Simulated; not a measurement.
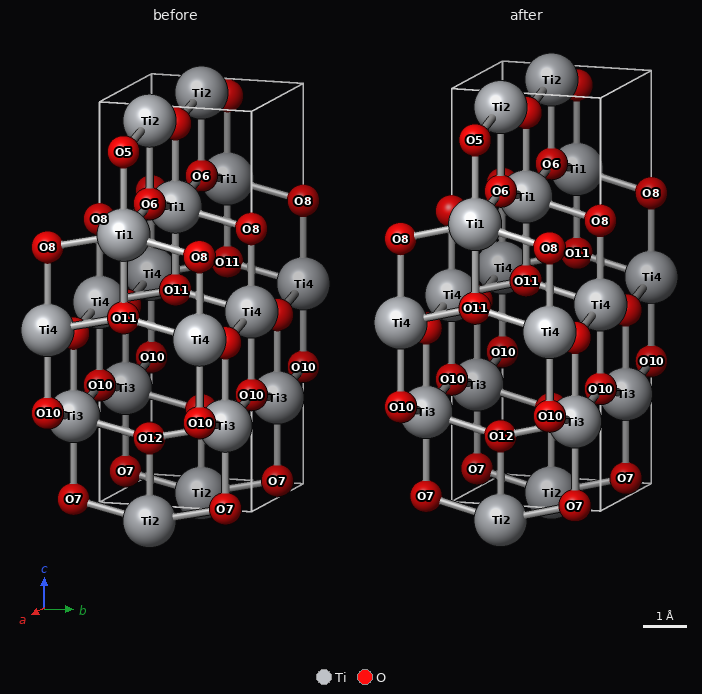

Left: a crystal of TiO2 (set up in I4_1/amd). Right: the same structure after one change, at the same scale. A ball-and-stick model of the cell of the calculation, repeated 2 × 1 × 1 with one cell outlined, seen slightly off an axis.

Computed with an electronic-structure code, DFT r2SCAN, scalar-relativistic, plane waves, PAW. (plane-wave cutoff 500 eV; k-point mesh 6 × 6 × 4; occupations gaussian; smearing width 0.02 eV; no spin polarisation)

**What was changed?**

Biaxial strain in the a–b plane, −2.0 %, is applied. The c axis and the atoms are relaxed.

**And its effect?**

Cell: a = b 3.778 → 3.702 Å (−2.0 %), c 9.584 → 9.887 Å (+3.2 %). Volume −0.9 %. The largest moves relative to the cell, 0.037 Å, are those of O atoms. Ti stays in place. Among the bonded contacts that change: O–Ti 1.986 → 2.012 Å, O–Ti 1.933 → 1.907 Å. The space group stays I4_1/amd (No. 141). The energy rises by 8.5 meV per atom. Pressure: 0.0 GPa before, 3.9 GPa after. The principal stresses (compression positive) are 0.0 GPa along c and 5.9 GPa across it. The gap on the k-mesh goes from 2.58 to 2.82 eV.

Wall times with 12 atoms in the input, where recorded: r2SCAN single point, 33 s on one thread of Arm Neoverse V2; r2SCAN cell relaxation, 3 min on one thread of AMD EPYC 7R43 (Zen 3). The times give a sense of scale, and aren't a controlled comparison. The hosts were shared, so the times are rough. The program was a development build.
